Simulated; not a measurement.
**Zr: one change and its effect**

System: Zr (Fm-3m, 1 atom in the cell).
Method of the first run: DFT PBEsol, scalar-relativistic, plane waves, PAW, no spin polarisation.

The structure was made by swapping elements on the sites of another compound; it need not be a known phase. Text and figures count atoms from 1; the logs count them from 0 in places.

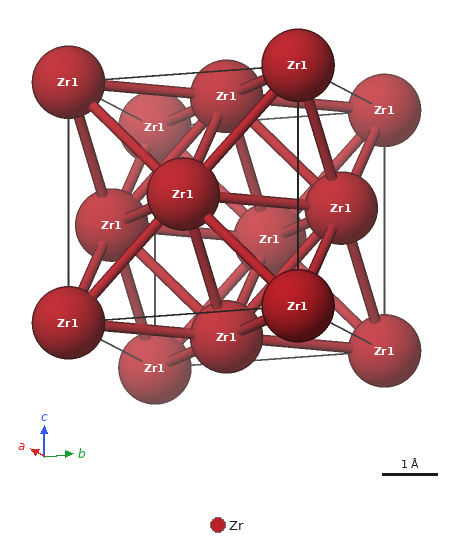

Figure 1. The structure (ball-and-stick view of the cell 4 times as large as that of the calculation, set on its symmetry axes, seen at an oblique angle; atoms are numbered from 1 in the order of the input). Near neighbours in the crystal (not all of them lie inside the picture): Zr has 12 Zr at 3.18 Å.

The input, the first run:
```yaml
crystal:
  lattice:
    - [0.0, 2.2511451773, 2.2511451773]
    - [2.2511451773, 0.0, 2.2511451773]
    - [2.2511451773, 2.2511451773, 0.0]
  atoms:
    - { symbol: Zr, position: [0.0, 0.0, 0.0] }
basis:
  ecutwfc: 420
kpoints:
  mp_grid: { grid: [8, 8, 8] }
hamiltonian:
  xc: pbesol
scf:
  occupations: { method: gaussian, width: 0.1 }
output:
  forces: true
  stress: true
  eigenvalues: true
```

Launched with:
```bash
dft run input.yaml --threads 1 --pin off --max-ram 1331MiB --backend cpu --events-out ev --progress --plain --runs-dir out
```

Hardware: 1 thread of an Arm (aarch64) CPU, shared host.

Output, shortened to warnings, some set-up lines, iterations and results (the first run):
```
Basis set: ecut = 420 eV, 459 PW (Γ), exchange–correlation on 48×48×48 points (8 copies of the dense FFT grid, shifted against one another)
Symmetry: 48 space group operations
k-points: 29 of 512
Initial density: superposition of atomic densities (neutral atoms: chi_scale 0, normalization atom), corrected by the library's trained network
[...]
SCF iter   1: F=—  HF=-4128.604479 eV  |F-HF|=—  |Δ(HF+E_count)|=         —  Δρ=2.92e-3  dr2=7.98e-4  ethr=1.77e-3  ⟨swp⟩=5.0  Hψ=1618  notcnv=0
SCF iter   2: F=—  HF=-4128.604290 eV  |F-HF|=—  |Δ(HF+E_count)|=   1.88e-4  Δρ=1.70e-3  dr2=2.82e-4  ethr=6.65e-6  ⟨swp⟩=2.3  Hψ=624  notcnv=0
SCF iter   3: F=—  HF=-4128.604357 eV  |F-HF|=—  |Δ(HF+E_count)|=   6.67e-5  Δρ=2.46e-4  dr2=6.84e-6  ethr=2.35e-6  ⟨swp⟩=1.9  Hψ=314  notcnv=0
SCF iter   4: F=—  HF=-4128.604355 eV  |F-HF|=—  |Δ(HF+E_count)|=   2.37e-6  Δρ=8.82e-5  dr2=6.13e-7  ethr=5.70e-8  ⟨swp⟩=2.7  Hψ=459  notcnv=0
SCF iter   5: F=-4128.604355 eV  HF=-4128.604355 eV  |F-HF|=1.90e-8  |Δ(HF+E_count)|=   5.91e-8  Δρ=1.25e-5  dr2=3.04e-8  ethr=5.11e-9  ⟨swp⟩=2.0  Hψ=447  notcnv=0
SCF iter   6: F=-4128.604355 eV  HF=-4128.604355 eV  |F-HF|=1.19e-9  |Δ(HF+E_count)|=   1.12e-8  Δρ=5.53e-6  dr2=2.64e-9  ethr=2.53e-10  ⟨swp⟩=2.2  Hψ=974  notcnv=0
SCF 1 converged in 6 iterations: F = -4128.604355 eV  dr2 = 2.64e-9
SCF converged after 6 iterations
Free energy (F): -4128.604355 eV
Harris-Foulkes:  -4128.604355 eV  (|F-HF|=1.19e-9)
Internal energy: -4128.594455 eV  (E = F + TS)
E sigma→0 (E₀):  -4128.599405 eV
Entropy (-TS):   -0.009899 eV (-9.899 meV/atom)
Fermi energy:    14.086663 eV
--- Per-component energies (eV) ---
  E_band       = -93.301988
  E_kinetic    = 333.006512
  E_local      = -618.957265  (includes V_loc(G=0)·N_el)
  E_nonlocal   = 82.443603
  E_hartree    = 191.092262
  E_xc         = -160.252830
  E_vxc        = -190.081586  (∫ρ·V_xc dr)
  E_paw        = -2900.303629  (= ΣΔE_a)
  E_vpaw       = -81.897329  (= ΣTr[D̂ρ^β])
  E_aug_tail   = 0.000024  (compensation charges beyond the density's cutoff)
  E_ewald      = -1055.788853
  E_core_change = 0.165720  (= ΣΔE_core)
  E_smearing   = -0.009899  (= −TS)
  E_closure    = 0.000000  (closes the sum)
  Σ components = -4128.604355   (vs F -4128.604355, Δ=0.00e0)
--- Forces (eV/Å), atoms counted from 1 ---
  atom   1  Zr    -0.00000000     0.00000000    -0.00000000
  max |Σ_I F_I| component: 6.16e-32 eV/Å
--- Stress (GPa, compression-positive) ---
       -2.775621       0.000000      -0.000000
        0.000000      -2.775621       0.000000
       -0.000000      -0.000000      -2.775621
  P = ⅓ Tr σ = -2.7756 GPa (-27.756 kbar)
```

The second run used a changed input.

The two runs side by side:

| quantity | the first run | the second run |
| --- | --- | --- |
| outcome | converged | converged |
| free energy per atom (eV) | −4128.6044 | −4128.6021 |
| energy per atom, smearing taken to zero (eV) | −4128.5994 | −4128.5974 |
| gap on the mesh (eV) | 0.00 | 0.00 |
| pressure (GPa) | −2.78 | −2.40 |
| largest force (eV/Å) | 0.000 | 0.000 |
| SCF iterations | 6 | 6 |
| irreducible k-points | 29 | 145 |
| plane waves at Γ | 459 | 459 |
| wall time (shared host) | 0.62 s | 1.9 s |

Which change of the input explains these differences?

The change (lines with − go, lines with + come):
```diff
-  mp_grid: { grid: [8, 8, 8] }
+  mp_grid: { grid: [16, 16, 16] }
```

The free energy of the second run is 2.3 meV per atom higher, which measures how much it depends on this numerical setting. The pressure goes from −2.78 to −2.40 GPa. The number of SCF iterations is the same. The irreducible k-points go from 29 to 145.

Output, shortened to warnings, some set-up lines, iterations and results (the second run):
```
Basis set: ecut = 420 eV, 459 PW (Γ), exchange–correlation on 48×48×48 points (8 copies of the dense FFT grid, shifted against one another)
Symmetry: 48 space group operations
k-points: 145 of 4096
Initial density: superposition of atomic densities (neutral atoms: chi_scale 0, normalization atom), corrected by the library's trained network
[...]
SCF iter   1: F=—  HF=-4128.602427 eV  |F-HF|=—  |Δ(HF+E_count)|=         —  Δρ=2.98e-3  dr2=1.03e-3  ethr=1.77e-3  ⟨swp⟩=5.0  Hψ=8126  notcnv=0
SCF iter   2: F=—  HF=-4128.602094 eV  |F-HF|=—  |Δ(HF+E_count)|=   3.33e-4  Δρ=1.77e-3  dr2=3.82e-4  ethr=8.60e-6  ⟨swp⟩=2.1  Hψ=3010  notcnv=0
SCF iter   3: F=—  HF=-4128.602107 eV  |F-HF|=—  |Δ(HF+E_count)|=   1.25e-5  Δρ=2.63e-4  dr2=7.96e-6  ethr=3.18e-6  ⟨swp⟩=1.9  Hψ=1591  notcnv=0
SCF iter   4: F=—  HF=-4128.602103 eV  |F-HF|=—  |Δ(HF+E_count)|=   3.72e-6  Δρ=9.20e-5  dr2=6.24e-7  ethr=6.64e-8  ⟨swp⟩=2.7  Hψ=2247  notcnv=0
SCF iter   5: F=-4128.602103 eV  HF=-4128.602103 eV  |F-HF|=1.90e-8  |Δ(HF+E_count)|=   2.28e-9  Δρ=1.48e-5  dr2=3.42e-8  ethr=5.20e-9  ⟨swp⟩=2.0  Hψ=2219  notcnv=0
SCF iter   6: F=-4128.602103 eV  HF=-4128.602103 eV  |F-HF|=7.08e-10  |Δ(HF+E_count)|=   1.20e-8  Δρ=4.35e-6  dr2=1.59e-9  ethr=2.85e-10  ⟨swp⟩=2.1  Hψ=4560  notcnv=0
SCF 1 converged in 6 iterations: F = -4128.602103 eV  dr2 = 1.59e-9
SCF converged after 6 iterations
Free energy (F): -4128.602103 eV
Harris-Foulkes:  -4128.602103 eV  (|F-HF|=7.08e-10)
Internal energy: -4128.592688 eV  (E = F + TS)
E sigma→0 (E₀):  -4128.597395 eV
Entropy (-TS):   -0.009415 eV (-9.415 meV/atom)
Fermi energy:    14.101349 eV
--- Per-component energies (eV) ---
  E_band       = -93.394705
  E_kinetic    = 333.013998
  E_local      = -618.813945  (includes V_loc(G=0)·N_el)
  E_nonlocal   = 82.388427
  E_hartree    = 190.995821
  E_xc         = -160.261723
  E_vxc        = -190.090692  (∫ρ·V_xc dr)
  E_paw        = -2900.292157  (= ΣΔE_a)
  E_vpaw       = -81.883823  (= ΣTr[D̂ρ^β])
  E_aug_tail   = 0.000024  (compensation charges beyond the density's cutoff)
  E_ewald      = -1055.788853
  E_core_change = 0.165720  (= ΣΔE_core)
  E_smearing   = -0.009415  (= −TS)
  E_closure    = 0.000000  (closes the sum)
  Σ components = -4128.602103   (vs F -4128.602103, Δ=0.00e0)
--- Forces (eV/Å), atoms counted from 1 ---
  atom   1  Zr    -0.00000000     0.00000000    -0.00000000
  max |Σ_I F_I| component: 9.86e-32 eV/Å
--- Stress (GPa, compression-positive) ---
       -2.402516       0.000000      -0.000000
        0.000000      -2.402516       0.000000
       -0.000000      -0.000000      -2.402516
  P = ⅓ Tr σ = -2.4025 GPa (-24.025 kbar)
```
